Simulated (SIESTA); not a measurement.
**A series of single points on ZrS**

System: ZrS (2 atoms in the cell).
Method: Kohn-Sham DFT of a periodic cell, LDA, PseudoDojo 0.4 standard, converted to PSML, no spin polarisation (SIESTA 5.4.2).

The 7 runs differ only in the geometry, by an even scaling of the cell at fixed fractional positions. The structure derives from an entry of the Crystallography Open Database.

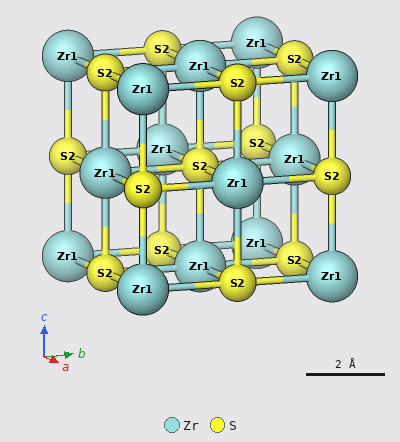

Figure 1. The structure of run 4 (ball-and-stick view of the cell 4 times as large as that of the calculation, set on its symmetry axes, seen slightly off an axis; atoms are numbered from 1 in the order of the input). An atom can appear more than once, as a periodic image.

**Input of run 4**
```
SystemName                      ZrS
SystemLabel                     ZrS
NumberOfSpecies                 2
NumberOfAtoms                   2
%block ChemicalSpeciesLabel
  1  40 Zr
  2  16 S
%endblock ChemicalSpeciesLabel

LatticeConstant                 1.0 Ang
%block LatticeVectors
     0.0000000000     2.6250000000     2.6250000000
     2.6250000000     0.0000000000     2.6250000000
     2.6250000000     2.6250000000     0.0000000000
%endblock LatticeVectors
AtomicCoordinatesFormat         Fractional
%block AtomicCoordinatesAndAtomicSpecies
     0.0000000000     0.0000000000     0.0000000000  1  Zr
     0.5000000000     0.5000000000     0.5000000000  2  S
%endblock AtomicCoordinatesAndAtomicSpecies

%block kgrid.MonkhorstPack
    9   0   0  0.0
    0   9   0  0.0
    0   0   9  0.0
%endblock kgrid.MonkhorstPack
XC.Functional                   LDA
XC.Authors                      PW92
PAO.BasisSize                   DZP
PAO.EnergyShift                 0.003 Ry
Mesh.Cutoff                     800 Ry
OccupationFunction              FD
ElectronicTemperature           0.05 eV
MaxSCFIterations                120
SCF.MustConverge                false
SCF.Mixer.Method                Pulay
SCF.Mixer.Weight                0.25
SCF.Mixer.History               8
SCF.DM.Tolerance                5.0e-05
SCF.H.Tolerance                 1.0e-03 eV
WriteForces                     true
Charge.Mulliken                 end
%block PAO.Basis
  Zr 5
  n=4 0 2
    3.504 0.000
  n=5 0 2
    8.951 0.000
  n=4 1 2
    4.065 0.000
  n=5 1 1
    8.951
  n=4 2 2
    7.326 0.000
%endblock PAO.Basis
```

Command:
```bash
siesta < ZrS.fdf > ZrS.out 2>&1
```

Run 6 differs from it as follows:
```diff
-     0.0000000000     2.6250000000     2.6250000000
-     2.6250000000     0.0000000000     2.6250000000
-     2.6250000000     2.6250000000     0.0000000000
+     0.0000000000     2.6595434350     2.6595434350
+     2.6595434350     0.0000000000     2.6595434350
+     2.6595434350     2.6595434350     0.0000000000
```

**Results, with one run withheld**

| run | volume per atom (Å³) | free energy per atom, from the lowest run given (meV) | pressure (GPa) |
| --- | --- | --- | --- |
| 1 | 17.003 | 0.22 | 1.75 |
| 2 | 17.364 | 0.00 | −1.47 |
| 3 | 17.726 | 6.62 | −4.35 |
| 4 | 18.088 | 19.42 | −6.90 |
| 5 | 18.450 | 37.72 | −9.25 |
| 6 | 18.811 | ? | ? |
| 7 | 19.173 | 88.51 | −13.11 |

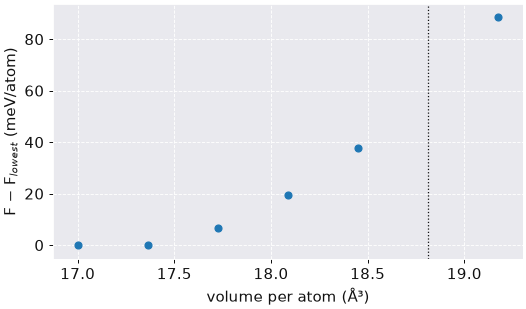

Figure 2. Free energy per atom of the runs given; the dotted line marks run 6.

What should run 6 give?

A cubic polynomial in V^(−2/3) (the Birch–Murnaghan form), fitted to the 6 runs given, misses them by at most 0.01 meV per atom. With x = V^(−2/3) − 0.14590 Å⁻², it reads F = 13.633 − 6832.4 x + 8.0535e+05 x² + 7.8835e+05 x³ (meV per atom). At run 6 it gives 60.88 meV per atom, and the run itself gives 60.93. The slope of the fit gives a pressure −dF/dV of −11.29 GPa there, and the run prints −11.28 GPa. The fit has its minimum at 17.193 Å³ per atom, where V d²F/dV² gives 152 GPa: the bulk modulus at this level, since symmetry fixes the shape and the positions.

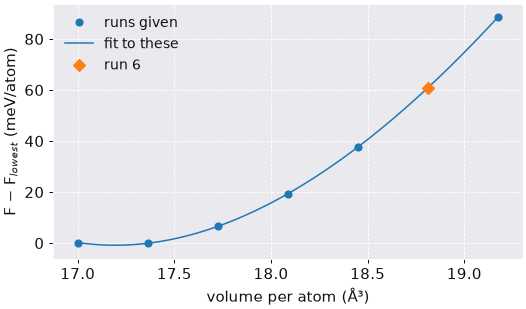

Figure 3. The fit and the withheld run.

**Some lines of the output (run 6)**
```
[...]
outcell: Cell volume (Ang**3)        :     37.6228
stepf: Fermi-Dirac step function
siesta: Etot    =     -1682.248299
siesta: FreeEng =     -1682.260712
        iscf     Eharris(eV)        E_KS(eV)     FreeEng(eV)     dDmax    Ef(eV) dHmax(eV)
siesta: E_KS(eV) =            -1682.6290
siesta: E_KS - E_eggbox =     -1682.6290
siesta: Etot    =     -1682.628999
siesta: FreeEng =     -1682.642515
siesta:         Fermi =      -4.626295
siesta: Cell volume =         37.622812 Ang**3
    Orbital volume contribution        =           2.382295 eV
```

Notes: Points of doubt noted for this run: mulliken charges mean little with such far-reaching orbitals. With a small basis of atomic orbitals these values can differ much from converged plane-wave results.

Time and hardware: 7 timed runs behind this (LDA single point; inputs of 2 atoms) took 49 to 62 s of wall time each (median 53 s), on one thread of Arm Neoverse V1. The hosts were shared with other jobs, which can slow a run.
